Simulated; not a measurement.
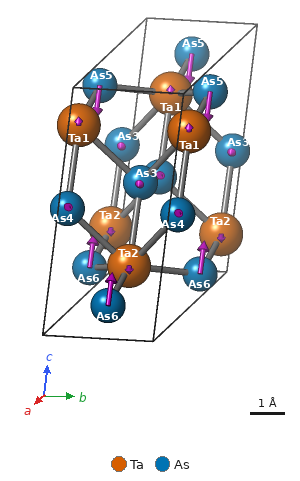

This is a relaxation of crystalline TaAs$_{2}$ (set up in C2/m). The starting structure is drawn; purple arrows show the displacements (the part carried along by the change of the cell is left out), 50 times their true length.

Style: ball-and-stick. Shown: the conventional cell (2 times the calculation's cell), slightly off an axis. Lengths and directions refer to the drawn axes.

Level of theory: DFT LDA, scalar-relativistic, plane waves, PAW.

Input file:
```yaml
crystal:
  lattice:
    - [4.683749572, -1.7099525662, 0.0]
    - [4.683749572, 1.7099525662, 0.0]
    - [-3.8745662758, 0.0, 6.7702717248]
  atoms:
    - { symbol: Ta, position: [0.84251006, 0.84251006, 0.80383671] }
    - { symbol: Ta, position: [0.15748994, 0.15748994, 0.19616329] }
    - { symbol: As, position: [0.13975319, 0.13975319, 0.52783753] }
    - { symbol: As, position: [0.86024681, 0.86024681, 0.47216247] }
    - { symbol: As, position: [0.5943456, 0.5943456, 0.89408287] }
    - { symbol: As, position: [0.4056544, 0.4056544, 0.10591713] }
basis:
  ecutwfc: 420
kpoints:
  mp_grid: { grid: [12, 12, 6] }
hamiltonian:
  xc: lda
scf:
  occupations: { method: gaussian, width: 0.1 }
output:
  forces: true
  stress: true
  eigenvalues: true
relax:
  adjacent_minimum: "off"
  f_tol: 0.005
  max_steps: 80
  cell: { stress_tol: 0.05 }
```

Command:
```bash
dft run input.yaml --threads 2 --pin off --max-ram 5120MiB --backend cpu --events-out ev --progress --plain --runs-dir out
```

Question: Which element moves most?

Answer: Arsenic: up to 0.021 Å, against 0.006 Å for tantalum.

Question: What happened in the run?

Answer: After 3 accepted moves (6 points after the start) the energy has fallen by 16.1 meV per atom. The largest force component goes from 0.2 to 0.0021 eV/Å. Pressure: −6.14 GPa at the start and −0.01 GPa at the end. The line search rejected the trial steps at points 1, 3 of the run. At 1 point the geometry stayed and the basis and grid were re-selected for the new cell (energy shift of 0.2 meV per atom at most each time). The largest moves relative to the cell, 0.021 Å, are those of As5 and As6. As6 goes along +c. By element the largest moves are As 0.021 Å, Ta 0.006 Å. The drawn cell changes as follows: a 9.367 → 9.270 Å (−1.0 %), b 3.420 → 3.348 Å (−2.1 %), c 7.801 → 7.693 Å (−1.4 %), β 119.8° → 119.7°; the volume changes by −4.3 %. Near-neighbour distances that change, for instance: Ta1–Ta1 3.420 → 3.348 Å, Ta1–As5 2.743 → 2.697 Å, Ta1–Ta2 3.017 → 2.975 Å, Ta1–As4 2.674 → 2.637 Å. The space group stays C2/m (No. 12). Cost: 3.2 min on 2 threads of AMD EPYC 7R43 64-Core Processor (Zen 3), with other jobs on the host, peak memory 1.2 GiB.
